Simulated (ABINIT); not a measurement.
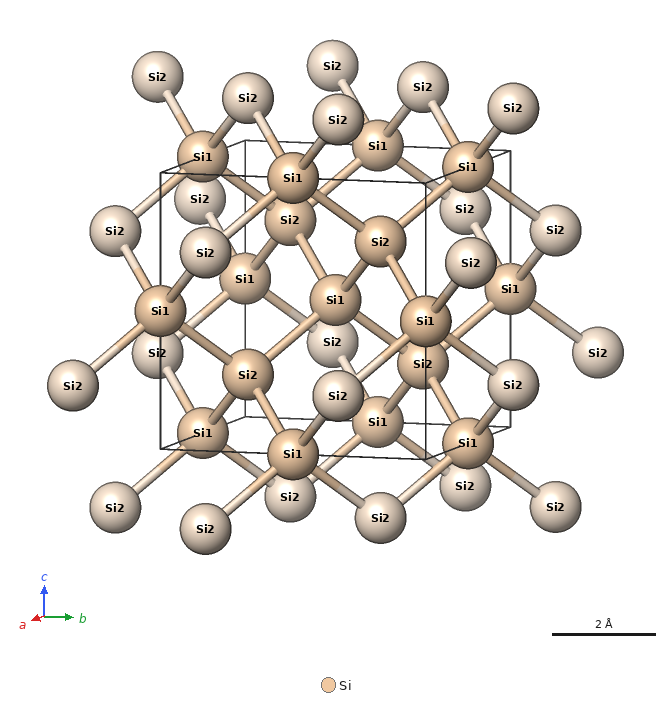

Fig. 1: The input geometry (ball-and-stick view of the cell 4 times as large as that of the calculation, set on its symmetry axes, seen slightly off an axis; neighbours outside the cell are drawn fainter; atoms are numbered from 1 in the order of the input).

**Run report: Si, single-point calculation**

System: Si (Fd-3m, 2 atoms in the cell).
Method: Kohn-Sham DFT of a periodic cell, PBEsol, JTH PAW PBE v2.0, no spin polarisation (ABINIT 10.8.3).

The structure derives from a Materials Project entry.

**The program's output**
```
.Version 10.8.3 of ABINIT
 Symmetries : space group Fd -3 m (#227); Bravais cF (face-center cubic)
================================================================================
 Values of the parameters that define the memory need of the present run
     intxc =       0    ionmov =       0      iscf =      17    lmnmax =       8
     lnmax =       4     mgfft =      27  mpssoang =       2    mqgrid =    3001
     natom =       2  nloc_mem =       2    nspden =       1   nspinor =       1
    nsppol =       1      nsym =      48    n1xccc =       1    ntypat =       1
    occopt =       3   xclevel =       2
       mpw =         769          nfft =       19683          nkpt =          16
 PAW method is used; the additional fine FFT grid is defined by:
   mgfftf=        36    nfftf =     46656
================================================================================
================================================================================

--------------------------------------------------------------------------------
------------- Echo of variables that govern the present computation ------------
--------------------------------------------------------------------------------
 -outvars: echo values of preprocessed input variables --------
            acell      1.0000000000E+00  1.0000000000E+00  1.0000000000E+00 Bohr
              amu      2.80855000E+01
             ecut      1.50000000E+01 Hartree
           enunit           1
              ixc     -116133
         kptrlatt        6    0    0      0    6    0      0    0    6
          kptrlen      4.36444970E+01
            natom           2
            nband           8
            ngfft          27      27      27
          ngfftdg          36      36      36
             nkpt          16
            nstep         100
             nsym          48
           ntypat           1
           occopt           3
        pawecutdg      3.00000000E+01 Hartree
         pawxcdev           0
           prtden           0
        prtebands           0
           prteig           0
           prtvol           2
            prtwf           0
            rprim      0.0000000000E+00  5.1435532945E+00  5.1435532945E+00
                       5.1435532945E+00  0.0000000000E+00  5.1435532945E+00
                       5.1435532945E+00  5.1435532945E+00  0.0000000000E+00
          spgroup         227
           tolvrs      1.00000000E-09
           tsmear      1.83747000E-03 Hartree
            typat      1  1
           useylm           1
           xangst      2.7218511847E+00  2.7218511847E+00  2.7218511847E+00
                       4.0827767770E+00  4.0827767770E+00  4.0827767770E+00
            xcart      5.1435532945E+00  5.1435532945E+00  5.1435532945E+00
                       7.7153299418E+00  7.7153299418E+00  7.7153299418E+00
             xred      5.0000000000E-01  5.0000000000E-01  5.0000000000E-01
                       7.5000000000E-01  7.5000000000E-01  7.5000000000E-01
            znucl       14.00000

================================================================================

 chkinp: Checking input parameters for consistency.

================================================================================
== DATASET  1 ==================================================================

--- !DatasetInfo
iteration_state: {dtset: 1, }
dimensions: {natom: 2, nkpt: 16, mband: 8, nsppol: 1, nspinor: 1, nspden: 1, mpw: 769, }
cutoff_energies: {ecut:  15.0, pawecutdg:  30.0, }
electrons: {nelect:   8.00000000E+00, charge:   0.00000000E+00, occopt:   3.00000000E+00, tsmear:   1.83747000E-03, }
meta: {optdriver: 0, ionmov: 0, optcell: 0, iscf: 17, paral_kgb: 0, }
...

 Real(R)+Recip(G) space primitive vectors, cartesian coordinates (Bohr,Bohr^-1):
 R(1)=  0.0000000  5.1435533  5.1435533  G(1)= -0.0972091  0.0972091  0.0972091
 R(2)=  5.1435533  0.0000000  5.1435533  G(2)=  0.0972091 -0.0972091  0.0972091
 R(3)=  5.1435533  5.1435533  0.0000000  G(3)=  0.0972091  0.0972091 -0.0972091
 Unit cell volume ucvol=  2.7215714E+02 bohr^3
 Angles (23,13,12)=  6.00000000E+01  6.00000000E+01  6.00000000E+01 degrees

 Coarse grid specifications (used for wave-functions):

 getcut: wavevector=  0.0000  0.0000  0.0000  ngfft=  27  27  27
         ecut(hartree)=     15.000   => boxcut(ratio)=   2.05317

 Fine grid specifications (used for densities):

 getcut: wavevector=  0.0000  0.0000  0.0000  ngfft=  36  36  36
         ecut(hartree)=     30.000   => boxcut(ratio)=   2.00724

--- Pseudopotential description ------------------------------------------------
- pspini: atom type   1  psp file is ./Si.GGA_PBE-JTH.xml
 Pseudopotential format is: paw10
 basis_size (lnmax)=  4 (lmn_size=  8), orbitals=   0   0   1   1
 Spheres core radius: rc_sph= 1.90944987
 Shapefunction is BESSEL type: shapef(r,l)=aa(1,l)*jl(q(1,l)*r)+aa(2,l)*jl(q(2,l)*r)
 Radius for shape functions =  1.60149249
 Compensation charge density is not taken into account in XC energy/potential

   7.57164669E+01                                ecore*ucvol(ha*bohr**3)
--------------------------------------------------------------------------------

================================================================================

--- !BeginCycle
iteration_state: {dtset: 1, }
solver: {iscf: 17, nstep: 100, nline: 4, wfoptalg: 10, }
tolerances: {tolvrs: 1.00E-09, }
...

     iter   Etot(hartree)      deltaE(h)  residm     nres2
 ETOT  1  -7.9506596439333    -7.951E+00 1.533E-01 2.074E+00
 ETOT  2  -7.9620607541784    -1.140E-02 9.247E-03 3.453E-01
 ETOT  3  -7.9607006692048     1.360E-03 6.524E-03 5.055E-03
 ETOT  4  -7.9607555230590    -5.485E-05 2.026E-04 1.648E-03
 ETOT  5  -7.9607784978832    -2.297E-05 1.031E-04 2.732E-05
 ETOT  6  -7.9607788223070    -3.244E-07 6.195E-05 3.415E-06
 ETOT  7  -7.9607789941491    -1.718E-07 1.068E-04 3.972E-07
 ETOT  8  -7.9607790165896    -2.244E-08 5.387E-05 2.786E-08
 ETOT  9  -7.9607790210366    -4.447E-09 8.416E-05 1.920E-09
 ETOT 10  -7.9607790219269    -8.903E-10 3.705E-05 7.936E-10

 At SCF step   10       nres2   =  7.94E-10 < tolvrs=  1.00E-09 =>converged.

 Cartesian components of stress tensor (hartree/bohr^3)
  sigma(1 1)=  1.61910690E-05  sigma(3 2)=  0.00000000E+00
  sigma(2 2)=  1.61910690E-05  sigma(3 1)=  0.00000000E+00
  sigma(3 3)=  1.61910690E-05  sigma(2 1)=  0.00000000E+00

--- !ResultsGS
iteration_state: {dtset: 1, }
comment   : Summary of ground state results
lattice_vectors:
- [  0.0000000,   5.1435533,   5.1435533, ]
- [  5.1435533,   0.0000000,   5.1435533, ]
- [  5.1435533,   5.1435533,   0.0000000, ]
lattice_lengths: [   7.27408,    7.27408,    7.27408, ]
lattice_angles: [ 60.000,  60.000,  60.000, ] # degrees, (23, 13, 12)
lattice_volume:   2.7215714E+02
convergence: {deltae: -8.903E-10, res2:  7.936E-10, residm:  3.705E-05, diffor: null, }
etotal    :  -7.96077902E+00
entropy   :   0.00000000E+00
fermie    :   2.01316299E-01
cartesian_stress_tensor: # hartree/bohr^3
- [  1.61910690E-05,   0.00000000E+00,   0.00000000E+00, ]
- [  0.00000000E+00,   1.61910690E-05,   0.00000000E+00, ]
- [  0.00000000E+00,   0.00000000E+00,   1.61910690E-05, ]
pressure_GPa:  -4.7636E-01
xred      :
- [  5.0000E-01,   5.0000E-01,   5.0000E-01, Si]
- [  7.5000E-01,   7.5000E-01,   7.5000E-01, Si]
cartesian_forces: # hartree/bohr
- [ -2.61749521E-29,   2.61749521E-29,  -2.61749521E-29, ]
- [  2.61749521E-29,  -2.61749521E-29,   2.61749521E-29, ]
force_length_stats: {min:   4.53363469E-29, max:   4.53363469E-29, mean:   4.53363469E-29, }
...

 Integrated electronic density in atomic spheres:
 ------------------------------------------------
 Atom  Sphere_radius  Integrated_density
    1        1.90945          1.54556761
    2        1.90945          1.54556761

================================================================================

 ----iterations are completed or convergence reached----

 Mean square residual over all n,k,spin=   29.617E-08; max=  37.048E-06
   0.0000  0.0000  0.0000    1  3.69640E-10 kpt; spin; max resid(k); each band:
  3.70E-10 2.90E-12 1.02E-12 8.56E-11 4.27E-14 5.16E-13 2.78E-10 1.55E-13
   0.1667  0.0000  0.0000    1  3.77030E-10 kpt; spin; max resid(k); each band:
  3.25E-10 5.03E-12 8.61E-12 8.78E-13 3.77E-10 3.18E-11 2.81E-10 3.91E-11
   0.3333  0.0000  0.0000    1  3.99771E-07 kpt; spin; max resid(k); each band:
  5.15E-10 8.22E-12 1.93E-13 2.82E-13 2.20E-13 8.77E-12 1.30E-11 4.00E-07
   0.5000  0.0000  0.0000    1  7.83305E-11 kpt; spin; max resid(k); each band:
  2.15E-13 7.79E-12 5.20E-14 5.54E-15 7.32E-14 8.06E-13 7.83E-11 7.64E-11
   0.1667  0.1667  0.0000    1  4.55022E-10 kpt; spin; max resid(k); each band:
  1.60E-10 3.01E-13 3.20E-12 2.95E-12 1.05E-13 1.10E-10 3.15E-11 4.55E-10
   0.3333  0.1667  0.0000    1  4.00530E-09 kpt; spin; max resid(k); each band:
  1.98E-11 2.07E-12 2.48E-11 3.71E-13 5.23E-12 2.18E-13 3.72E-11 4.01E-09
   0.5000  0.1667  0.0000    1  5.23832E-10 kpt; spin; max resid(k); each band:
  3.27E-11 1.49E-11 4.58E-12 1.52E-12 1.27E-12 3.12E-11 5.15E-13 5.24E-10
  -0.3333  0.1667  0.0000    1  3.70481E-05 kpt; spin; max resid(k); each band:
  1.95E-10 8.48E-12 1.96E-12 2.64E-12 2.36E-10 7.80E-11 6.09E-11 3.70E-05
  -0.1667  0.1667  0.0000    1  1.05252E-09 kpt; spin; max resid(k); each band:
  7.08E-10 1.63E-12 2.91E-11 2.57E-12 5.45E-11 1.13E-10 2.07E-10 1.05E-09
   0.3333  0.3333  0.0000    1  5.29861E-10 kpt; spin; max resid(k); each band:
  3.99E-11 6.12E-12 3.12E-12 1.14E-12 6.97E-13 3.84E-13 9.66E-11 5.30E-10
   0.5000  0.3333  0.0000    1  1.37589E-10 kpt; spin; max resid(k); each band:
  4.26E-11 8.62E-12 1.66E-11 5.01E-12 5.92E-12 7.17E-12 1.13E-10 1.38E-10
  -0.3333  0.3333  0.0000    1  4.44254E-07 kpt; spin; max resid(k); each band:
  2.78E-11 8.52E-13 1.36E-11 1.71E-13 1.06E-12 4.90E-12 1.34E-10 4.44E-07
   0.5000  0.5000  0.0000    1  2.46825E-09 kpt; spin; max resid(k); each band:
  4.82E-13 3.97E-13 2.66E-13 1.40E-11 2.23E-13 1.06E-12 1.33E-10 2.47E-09
   0.5000  0.3333  0.1667    1  1.75634E-10 kpt; spin; max resid(k); each band:
  5.67E-13 4.80E-13 8.56E-12 7.90E-13 2.44E-11 1.07E-10 8.26E-11 1.76E-10
  -0.3333  0.3333  0.1667    1  4.30568E-10 kpt; spin; max resid(k); each band:
  7.71E-13 5.64E-13 5.52E-12 4.91E-12 6.97E-11 6.82E-12 4.31E-10 2.63E-10
  -0.3333  0.5000  0.1667    1  1.19200E-09 kpt; spin; max resid(k); each band:
  1.22E-12 2.43E-11 3.61E-12 3.12E-12 2.23E-12 4.65E-12 4.96E-10 1.19E-09
 reduced coordinates (array xred) for    2 atoms
       0.500000000000      0.500000000000      0.500000000000
       0.750000000000      0.750000000000      0.750000000000
 rms dE/dt=  2.1985E-28; max dE/dt=  5.3853E-28; dE/dt below (all hartree)
    1       0.000000000000      0.000000000000      0.000000000000
    2       0.000000000000      0.000000000000      0.000000000000

 cartesian coordinates (angstrom) at end:
    1      2.72185118466791     2.72185118466791     2.72185118466791
    2      4.08277677700187     4.08277677700187     4.08277677700187

 cartesian forces (hartree/bohr) at end:
    1     -0.00000000000000     0.00000000000000    -0.00000000000000
    2      0.00000000000000    -0.00000000000000     0.00000000000000
 frms,max,avg= 2.6174952E-29 2.6174952E-29   0.000E+00  0.000E+00  0.000E+00 h/b

 cartesian forces (eV/Angstrom) at end:
    1     -0.00000000000000     0.00000000000000    -0.00000000000000
    2      0.00000000000000    -0.00000000000000     0.00000000000000
 frms,max,avg= 1.3459702E-27 1.3459702E-27   0.000E+00  0.000E+00  0.000E+00 e/A
 length scales=  1.000000000000  1.000000000000  1.000000000000 bohr
              =  0.529177210544  0.529177210544  0.529177210544 angstroms
 Fermi (or HOMO) energy (eV) =   5.47810   Average Vxc (eV)=  -9.59927
 Eigenvalues (   eV  ) for nkpt=  16  k points:
 kpt#   1, nband=  8, wtk=  0.00463, kpt=  0.0000  0.0000  0.0000 (reduced coord)
  -6.75518    5.20140    5.20140    5.20140    7.72197    7.72197    7.72197    8.42634
 kpt#   2, nband=  8, wtk=  0.03704, kpt=  0.1667  0.0000  0.0000 (reduced coord)
  -6.39478    2.79917    4.74569    4.74569    7.47035    8.37459    8.37459   10.53869
 kpt#   3, nband=  8, wtk=  0.03704, kpt=  0.3333  0.0000  0.0000 (reduced coord)
  -5.38062   -0.15601    4.19335    4.19335    6.87124    8.67143    8.67143   12.87904
 kpt#   4, nband=  8, wtk=  0.01852, kpt=  0.5000  0.0000  0.0000 (reduced coord)
  -4.42383   -1.79334    3.99500    3.99500    6.64480    8.50301    8.50301   12.70247
 kpt#   5, nband=  8, wtk=  0.02778, kpt=  0.1667  0.1667  0.0000 (reduced coord)
  -6.27223    3.14631    3.99627    3.99627    6.83277    9.40733    9.51765    9.51765
 kpt#   6, nband=  8, wtk=  0.11111, kpt=  0.3333  0.1667  0.0000 (reduced coord)
  -5.45844    0.74700    3.18528    3.44180    7.09196    9.18915    9.67591   10.25104
 kpt#   7, nband=  8, wtk=  0.11111, kpt=  0.5000  0.1667  0.0000 (reduced coord)
  -4.26639   -1.42428    2.39739    3.41286    7.16332    9.25264    9.79347   11.55879
 kpt#   8, nband=  8, wtk=  0.11111, kpt= -0.3333  0.1667  0.0000 (reduced coord)
  -4.65206   -0.82401    2.12481    3.89500    7.57776    9.25706    9.39420   12.42281
 kpt#   9, nband=  8, wtk=  0.05556, kpt= -0.1667  0.1667  0.0000 (reduced coord)
  -5.80768    1.46677    2.75988    4.63250    8.17591    8.71758    8.99179   10.76646
 kpt#  10, nband=  8, wtk=  0.02778, kpt=  0.3333  0.3333  0.0000 (reduced coord)
  -4.85517    0.17958    2.76825    2.76825    5.83689    7.09984   12.44133   12.44133
 kpt#  11, nband=  8, wtk=  0.11111, kpt=  0.5000  0.3333  0.0000 (reduced coord)
  -3.69276   -1.37107    1.53637    2.63198    6.17167    7.84112   12.62565   12.63278
 kpt#  12, nband=  8, wtk=  0.05556, kpt= -0.3333  0.3333  0.0000 (reduced coord)
  -3.49428   -1.57758    0.74849    3.07604    6.67924   10.95356   11.63737   12.22064
 kpt#  13, nband=  8, wtk=  0.01389, kpt=  0.5000  0.5000  0.0000 (reduced coord)
  -2.61986   -2.61986    2.33319    2.33319    5.81429    5.81429   15.22513   15.22513
 kpt#  14, nband=  8, wtk=  0.11111, kpt=  0.5000  0.3333  0.1667 (reduced coord)
  -4.46981   -0.45263    1.59799    2.88422    7.98743    8.83981    9.37653   12.24132
 kpt#  15, nband=  8, wtk=  0.11111, kpt= -0.3333  0.3333  0.1667 (reduced coord)
  -3.48403   -1.65262    1.15635    2.41326    8.48620    8.69336   11.24977   11.65447
 kpt#  16, nband=  8, wtk=  0.05556, kpt= -0.3333  0.5000  0.1667 (reduced coord)
  -2.49813   -2.49813    1.52334    1.52334    7.87472    7.87472   11.91219   11.91219
 Total charge density [el/Bohr^3]
)     Maximum=    8.4375E-02  at reduced coord.    0.6389    0.6389    0.6667
)Next maximum=    8.4375E-02  at reduced coord.    0.0556    0.6389    0.6667
)     Minimum=   -2.8681E-02  at reduced coord.    0.5000    0.5000    0.5000
)Next minimum=   -2.8681E-02  at reduced coord.    0.7500    0.7500    0.7500
   Integrated=    8.0000E+00

--- !EnergyTerms
iteration_state     : {dtset: 1, }
comment             : Components of total free energy in Hartree
kinetic             :  2.99457425222070E+00
hartree             :  5.41998315398709E-01
xc                  : -4.73142697763114E+00
Ewald energy        : -8.37832950991593E+00
psp_core            :  2.78208639725606E-01
local_psp           : -2.33090804748580E+00
PAW spherical_terms :  3.66510049847788E+00
internal            : -7.96078282920997E+00
'-kT*entropy'       : -2.90496409996854E-06
total_energy        : -7.96078573417407E+00
total_energy_eV     : -2.16624015434106E+02
...

--- !EnergyTermsDC
iteration_state     : {dtset: 1, }
comment             : '"Double-counting" decomposition of free energy'
band_energy         :  3.71044988354607E-02
Ewald energy        : -8.37832950991593E+00
psp_core            :  2.78208639725606E-01
xc_dc               : -1.85198193782702E+00
PAW spherical_terms :  1.95422219221904E+00
internal            : -7.96077611696284E+00
'-kT*entropy'       : -2.90496409996854E-06
total_energy_dc     : -7.96077902192694E+00
total_energy_dc_eV  : -2.16623832784557E+02
...

--- !EnergyTermsWithPAWCore
iteration_state     : {dtset: 1, }
comment             : 'Components of total free energy, including PAW core contributions'
Total energy        : -5.79018614292860E+02
Total energy DC     : -5.79018607580613E+02
Total energy (eV)   : -1.57558991571357E+04
Total energy DC (eV): -1.57558989744862E+04
...

 Cartesian components of stress tensor (hartree/bohr^3)
  sigma(1 1)=  1.61910690E-05  sigma(3 2)=  0.00000000E+00
  sigma(2 2)=  1.61910690E-05  sigma(3 1)=  0.00000000E+00
  sigma(3 3)=  1.61910690E-05  sigma(2 1)=  0.00000000E+00

-Cartesian components of stress tensor (GPa)         [Pressure= -4.7636E-01 GPa]
- sigma(1 1)=  4.76357696E-01  sigma(3 2)=  0.00000000E+00
- sigma(2 2)=  4.76357696E-01  sigma(3 1)=  0.00000000E+00
- sigma(3 3)=  4.76357696E-01  sigma(2 1)=  0.00000000E+00

== END DATASET(S) ==============================================================
================================================================================

 -outvars: echo values of variables after computation  --------
            acell      1.0000000000E+00  1.0000000000E+00  1.0000000000E+00 Bohr
           etotal     -7.9607790219E+00
            fcart     -2.6174952110E-29  2.6174952110E-29 -2.6174952110E-29
                       2.6174952110E-29 -2.6174952110E-29  2.6174952110E-29
            rprim      0.0000000000E+00  5.1435532945E+00  5.1435532945E+00
                       5.1435532945E+00  0.0000000000E+00  5.1435532945E+00
                       5.1435532945E+00  5.1435532945E+00  0.0000000000E+00
           strten      1.6191068987E-05  1.6191068987E-05  1.6191068987E-05
                       0.0000000000E+00  0.0000000000E+00  0.0000000000E+00
           xangst      2.7218511847E+00  2.7218511847E+00  2.7218511847E+00
                       4.0827767770E+00  4.0827767770E+00  4.0827767770E+00
             xred      5.0000000000E-01  5.0000000000E-01  5.0000000000E-01
                       7.5000000000E-01  7.5000000000E-01  7.5000000000E-01
 Calculation completed.
```

The run was set up as follows.

**The input**
```
# Pseudopotentials
pp_dirpath "./"
pseudos "Si.GGA_PBE-JTH.xml"

# Structure
acell 3*1.0
rprim
     0.0000000000     5.1435532945     5.1435532945
     5.1435532945     0.0000000000     5.1435532945
     5.1435532945     5.1435532945     0.0000000000
ntypat 1
znucl 14
natom 2
typat 1 1
xred
     0.5000000000     0.5000000000     0.5000000000
     0.7500000000     0.7500000000     0.7500000000

# Plane-wave basis
ecut 15.0
pawecutdg 30.0

# k points
kptopt 1
ngkpt 6 6 6
nshiftk 1
shiftk 0.0 0.0 0.0

# Exchange and correlation
ixc -116133

# Bands and occupations
nband 8
occopt 3
tsmear 0.00183747

# SCF cycle
nstep 100
tolvrs 1.0e-9

# Output
iomode 3
prtwf 0
prtden 0
prteig 0
prtebands 0
enunit 1
prtvol 2
```

Run as:
```bash
abinit run.abi > log 2>&1
```

**Key numbers**

```tsv
quantity	value
outcome	converged
space group (tolerance 0.01 Å)	Fd-3m (227)
electrons treated	8
free energy	−216.6238 eV
Fermi energy	5.478 eV
gap on the k-point mesh	0.61 eV
pressure	−0.48 GPa
largest force (length of the vector)	under 0.001 eV/Å
hardware	1 thread of Intel Xeon (Granite Rapids), 96 GiB of memory available, shared host
wall time	5.8 s
peak memory	0.11 GiB
```
